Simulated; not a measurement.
Ga₁₈P₁₈O (cell with a defect)

```cif
data_structure
_symmetry_space_group_name_H-M 'P 1'
_symmetry_Int_Tables_number 1
_cell_length_a 9.2774
_cell_length_b 9.2774
_cell_length_c 9.2774
_cell_angle_alpha 77.733
_cell_angle_beta 77.733
_cell_angle_gamma 77.733
_cell_volume 750.66
loop_
_atom_site_label
_atom_site_type_symbol
_atom_site_fract_x
_atom_site_fract_y
_atom_site_fract_z
_atom_site_occupancy
Ga1 Ga 0.72935 0.38866 0.39580 1
Ga2 Ga 0.39455 0.38157 0.72343 1
Ga3 Ga 0.72864 0.71132 0.05184 1
Ga4 Ga 0.07799 0.40008 0.06051 1
Ga5 Ga 0.39531 0.71745 0.38677 1
Ga6 Ga 0.72385 0.04593 0.70853 1
Ga7 Ga 0.05946 0.71662 0.72346 1
Ga8 Ga 0.38926 0.05075 0.05188 1
Ga9 Ga 0.06663 0.05147 0.39592 1
Ga10 Ga 0.78607 0.43454 0.78019 1
Ga11 Ga 0.45830 0.44022 0.10929 1
Ga12 Ga 0.78344 0.77169 0.44245 1
Ga13 Ga 0.12059 0.44263 0.44505 1
Ga14 Ga 0.44960 0.77165 0.77659 1
Ga15 Ga 0.75970 0.08175 0.08304 1
Ga16 Ga 0.11810 0.78043 0.10933 1
Ga17 Ga 0.44966 0.10546 0.44247 1
Ga18 Ga 0.11249 0.10814 0.78027 1
P1 P 0.85590 0.51082 0.51765 1
P2 P 0.52180 0.50758 0.84525 1
P3 P 0.85257 0.83211 0.17821 1
P4 P 0.19909 0.52120 0.18277 1
P5 P 0.51971 0.84173 0.51222 1
P6 P 0.84687 0.16894 0.82824 1
P7 P 0.18551 0.84384 0.84527 1
P8 P 0.51008 0.17469 0.17822 1
P9 P 0.18882 0.17795 0.51774 1
P10 P 0.57192 0.23234 0.56426 1
P11 P 0.23647 0.23428 0.90442 1
P12 P 0.57845 0.56274 0.23705 1
P13 P 0.93180 0.25376 0.25030 1
P14 P 0.24389 0.56597 0.57116 1
P15 P 0.57423 0.89635 0.90027 1
P16 P 0.91217 0.55850 0.90441 1
P17 P 0.24060 0.90060 0.23706 1
P18 P 0.91027 0.89401 0.56427 1
O1 O 0.87911 0.20062 0.12079 1
```

All numbers below come from DFT PBE, scalar-relativistic, plane waves, PAW.

Question: What will maps of the valence pseudo-density and electron localisation function show?

Answer: P–O (1.59 Å): the density is about 1.5 e/Å³ at the midpoint; the ELF peaks at about 0.80 between the atoms, as expected for a polar covalent bond.
Ga–O (1.85 Å): the density is about 0.79 e/Å³ at the midpoint; the ELF peaks at about 0.80 in the valence shell of O, 0.6 Å from its nucleus, and is about 0.35 at the midpoint.
Ga–P (2.33 Å): ρ at the midpoint is about 0.58 e/Å³; the ELF peaks at about 0.90 in the valence shell of P, 0.9 Å from its nucleus, and is about 0.75 at the midpoint.
Ga–P (2.35 Å): the density is about 0.57 e/Å³ at the midpoint; the ELF peaks at about 0.95 in the valence shell of P, 0.9 Å from its nucleus, and is about 0.80 at the midpoint.

Question: Does the calculation give a band gap?

Answer: It is gapped, with a Kohn–Sham gap of 1.5 eV at the computed k-points (the band edges may lie off the mesh, which would make the gap smaller).

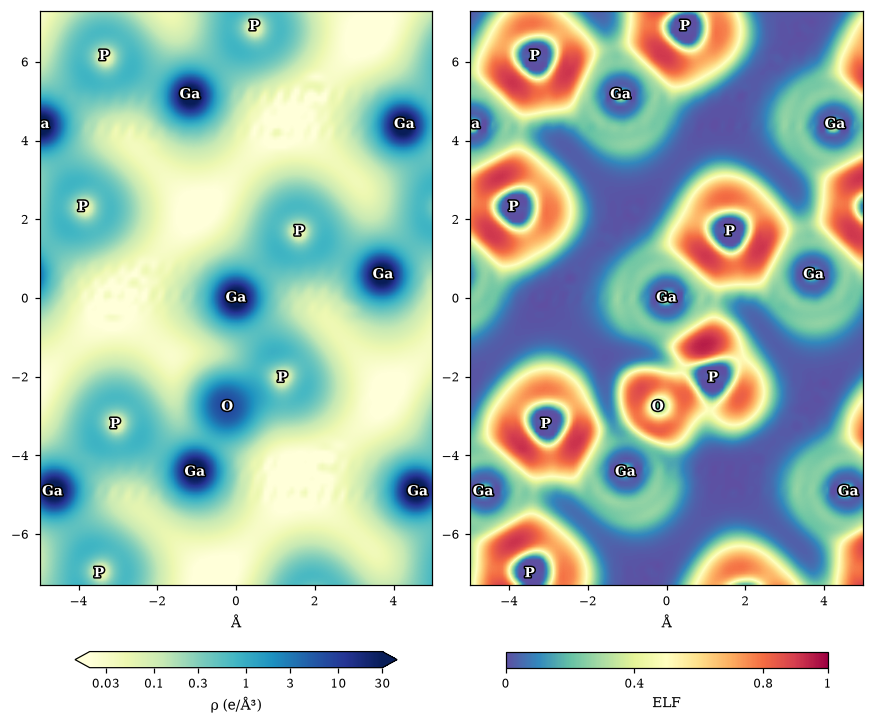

Computed valence pseudo-density and electron localisation function on the (11̄0) plane of the calculation cell, in this order. 

Core electrons are frozen (PAW), and the valence fields are smoothed inside the atomic spheres.

Run time: the PBE relaxation behind this (37 atoms in its input) needed 10 min (wall time) on 4 threads of Intel Xeon Platinum 8375C (Ice Lake), with a peak memory of 3 GiB. Launch command: `dft run input.yaml --threads 4 --pin off --max-ram 10240MiB --backend cpu --events-out ev --progress --plain --runs-dir out`. The host was shared, so the time is rough. The program was a development build.
